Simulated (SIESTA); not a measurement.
System: HfO₂, space group P-1 (No. 2).

The given structure:
```
CELL_PARAMETERS angstrom
0.04492 2.56089 2.59498
2.59600 0.04996 2.58994
2.59532 2.55517 0.05065
ATOMIC_POSITIONS crystal
Hf 0.00000 0.00000 0.00000
O 0.75000 0.75000 0.75000
O 0.25000 0.25000 0.25000
```

Method: DFT in numerical atomic orbitals with pseudopotentials, non-collinear spins; energies at scaled volumes of the given cell, shape and fractions fixed, counted from the fit's minimum, third-order Birch-Murnaghan fit (SIESTA 5.4.2). Level: PBEGcGxHEG, spin-orbit coupling, noncollinear.

```json
{"setting": "k mesh", "value": "7×7×7"}
{"setting": "occupations", "value": "Fermi–Dirac"}
{"setting": "smearing width", "value": "0.05 eV"}
{"setting": "potentials", "value": "PseudoDojo 0.4 standard, converted to PSML"}
{"setting": "program settings", "value": "basis SZP, mesh cutoff 800 Ry"}
```

Predict the energy and pressure against volume. The volume takes the values 10.48, 10.71, 10.93, 11.15, 11.38, 11.60, 11.82 Å³/atom.

A third-order Birch–Murnaghan fit gives V0 = 10.76 Å³/atom, B0 = 260 GPa and B′ = 4.3. The energy is 5.88 meV/atom at volume 10.48 Å³/atom and 72.70 meV/atom at 11.82 Å³/atom; the lowest computed point is at volume 10.71 Å³/atom (0.15 meV/atom), in a single well. The pressure falls from 7.12 GPa at volume 10.48 Å³/atom to −20.04 GPa at 11.82 Å³/atom, and changes sign near 10.76 Å³/atom.

```
volume (Å³/atom)  energy (meV/atom)  pressure (GPa)
           10.48               5.88            7.12
           10.71               0.15            1.22
           10.93               2.25           -4.08
           11.15              11.17           -8.73
           11.38              26.28          -12.92
           11.60              47.02          -16.77
           11.82              72.70          -20.04
```

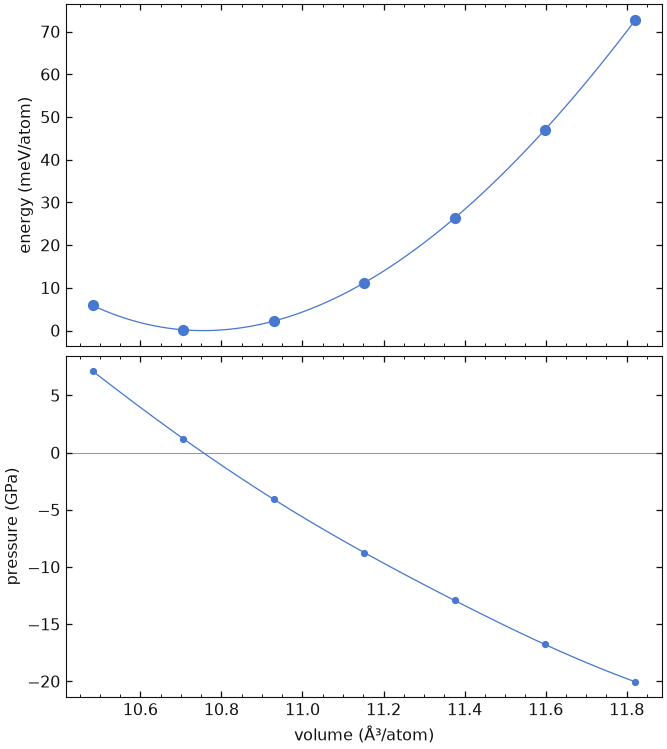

Caveats: short basis over semicore shells; the atomic fractions, and in a volume scan the shape, are frozen while scaling, which makes layered, chain and framework solids too stiff.

Time and hardware: the PBEGcGxHEG equation of state with spin-orbit coupling behind this (3 atoms in its input) took 18 min on one thread of Arm Neoverse V2. The host was shared with other jobs, which can slow a run.
